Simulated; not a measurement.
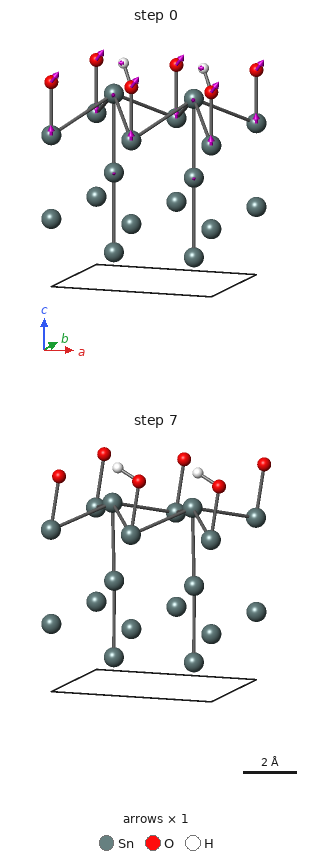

The structure of a slab of composition Sn5HO (cut from the I4/mmm phase) before (top) and after (bottom) a constrained relaxation, at one scale. The purple arrows give the displacements, at their true length.

The picture is a ball-and-stick view of the 2 × 1 repeat of the cell, outlined in the plane, without the vacuum, seen slightly off an axis.

Case: OH put over a Sn atom of a lower plane. The slab is the (1 0 0) face of Sn with OH on it. 2 atoms are held fixed.

Theory: DFT PBEsol, scalar-relativistic, plane waves, PAW.

Input
```yaml
crystal:
  lattice:
    - [3.2346532658, 0.0, 0.0]
    - [0.0, 5.0677589074, 0.0]
    - [0.0, 0.0, 26.3493065316]
  atoms:
    - { symbol: Sn, position: [0.5, 0.5, 0.322589135] }
    - { symbol: Sn, position: [0.0, 0.0, 0.3839693701] }
    - { symbol: Sn, position: [0.5, 0.5, 0.4394881985] }
    - { symbol: Sn, position: [0.0, 0.0, 0.5067941868] }
    - { symbol: Sn, position: [0.5, 0.5, 0.5551121164] }
    - { symbol: O, position: [0.0, 0.0, 0.5847144135] }
    - { symbol: H, position: [-0.1143685113, 0.0300185546, 0.6181118769] }
basis:
  ecutwfc: 420
kpoints:
  mp_grid: { grid: [9, 6, 1] }
hamiltonian:
  xc: pbesol
scf:
  occupations: { method: gaussian, width: 0.1 }
output:
  forces: true
  eigenvalues: true
relax:
  adjacent_minimum: "off"
  f_tol: 0.03
  max_steps: 70
  constraints: [{ sites: [0, 1] }]
efield:
  axis: 3
  dipole_correction: true
  ramp_width: 0.04
```

Run as
```bash
dft run input.yaml --threads 2 --pin off --max-ram 5120MiB --backend cpu --events-out ev --progress --plain --runs-dir out
```

What changed between the two?

The largest move is that of O6, 0.54 Å at 36° to the normal (+c side). Largest moves by element: O 0.54 Å, Sn 0.40 Å, H 0.23 Å. The cell doesn't change. Near-neighbour distances that change, for instance: Sn4–Sn5 3.265 → 3.069 Å, Sn4–Sn5 (another image) 3.265 → 3.110 Å, Sn1–Sn3 3.080 → 2.956 Å, Sn4–O6 2.053 → 2.110 Å. Bond angles that change, for instance: Sn4–O6–H7 155.6° → 109.9°, Sn5–Sn4–Sn5 134.1° → 153.4°, Sn5–Sn4–O6 67.0° → 81.8°. After 7 geometry steps the energy has fallen by 0.450 eV per cell of the calculation. Largest force component left free by the constraints: 0.94 eV/Å at the start, 0.016 eV/Å at the end.

Limits of the set-up: the cell has an odd number of electrons but was run without spin polarisation; the periodic images lie only 3.2 Å apart, so the values are limited by the cell's size.

Run time: the PBEsol relaxation behind this (7 atoms in its input) took 1.8 min of wall time on 2 threads of Intel Xeon Platinum 8559C (Emerald Rapids), with a peak memory of 0.89 GiB. The host was shared, so the time is rough. The program was a development build.
